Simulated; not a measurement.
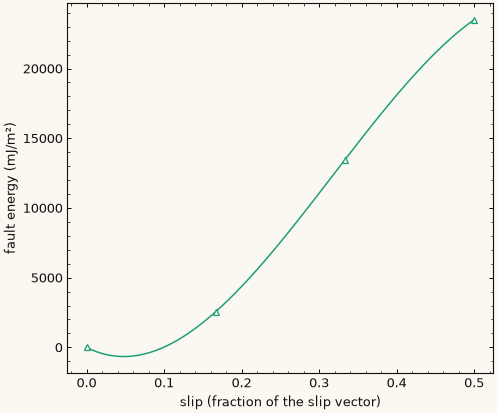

How it was computed, with an electronic-structure code: rigid slide of a crystal across a plane by tilting cell vector c, one fault a cell, unrelaxed, by plane-wave density functional theory with PAW datasets, free energies less that of the undisturbed cell; scalar-relativistic. Level: PBEsol, no spin polarisation.

```json
{"setting": "wave cutoff", "value": "420 eV"}
{"setting": "k mesh", "value": "21×21×7"}
{"setting": "occupations", "value": "Gaussian"}
{"setting": "smearing width", "value": "0.15 eV"}
{"setting": "k shift", "value": "(0, 0, 0) (mesh steps)"}
{"setting": "start", "value": "relaxed"}
{"setting": "height of the cut", "value": "0 (fraction of cell vector c)"}
{"setting": "slip vector", "value": "(1, -1) (multiples of cell vectors a and b)"}
```

Starting cell:
```
CELL_PARAMETERS angstrom
0.00000 -2.82259 0.00000
0.00000 0.00000 -2.82259
8.46776 0.00000 0.00000
ATOMIC_POSITIONS crystal
Al 0.00000 0.00000 0.24998
Al 0.00000 0.00000 0.58332
Al 0.00000 0.00000 0.91665
Co 0.50000 0.50000 0.08332
Co 0.50000 0.50000 0.41665
Co 0.50000 0.50000 0.74998
```

Fault energy against slip for AlCo, space group Pm-3m (No. 221).

The highest fault energy among the points, a lower bound to the barrier to rigid slip along this vector, is 23500 mJ/m² at slip 0.5, half-way along the vector; no local minimum, hence no metastable fault, shows among the points.

Limits of the calculation: atoms far too close at some points of the scan; no spin polarisation, a magnetic state may lie lower.

Cost: 4 of the runs behind this (PBEsol single point; inputs of 6 atoms) took 28 s to 3.8 min of wall time each, on 2 threads of Arm Neoverse N1. Launch command: `dft run input.yaml --threads 2 --pin off --max-ram 5120MiB --backend cpu --events-out ev --progress --plain --runs-dir out`. The hosts were shared with other jobs. The program was a development build.
